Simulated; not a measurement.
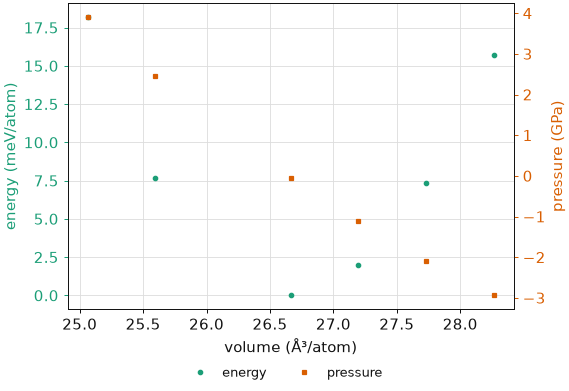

The plot gives the computed energy and pressure against volume for PbS, space group Cmcm (No. 63).

The given structure:
```xyz
4
Lattice="2.0800 -5.9913 0.0000 2.0800 5.9913 0.0000 0.0000 0.0000 4.2793" Properties=species:S:1:pos:R:3 pbc="T T T"
Pb    2.0800    4.4268    1.0698
Pb    2.0800   -4.4268    3.2095
S     2.0800    1.7399    1.0698
S     2.0800   -1.7399    3.2095
```

Method: plane-wave DFT, no spin polarisation; energies at scaled volumes of the given cell, shape and fractions fixed, counted from the fit's minimum, third-order Birch-Murnaghan fit. Level: r2SCAN.

k mesh 7×7×6; occupations Fermi–Dirac; smearing width 0.05 eV; potentials built-in PAW; wave cutoff 500 eV; density cutoff 2000 eV.

The point at volume 26.13 Å³/atom is left out of the plot. What does the calculation give there?

```tsv
volume (Å³/atom)	energy (meV/atom)	pressure (GPa)
26.13	1.75	1.13
```

Note: spin-orbit coupling left out, heavy elements; the atomic fractions, and in a volume scan the shape, are frozen while scaling, which makes layered, chain and framework solids too stiff.

Run time: a run of the r2SCAN equation of state behind this (4 atoms in its input) took 2.2 min of wall time on one thread of Intel Xeon at 2.3 GHz. The host was shared, and the program was a development build.
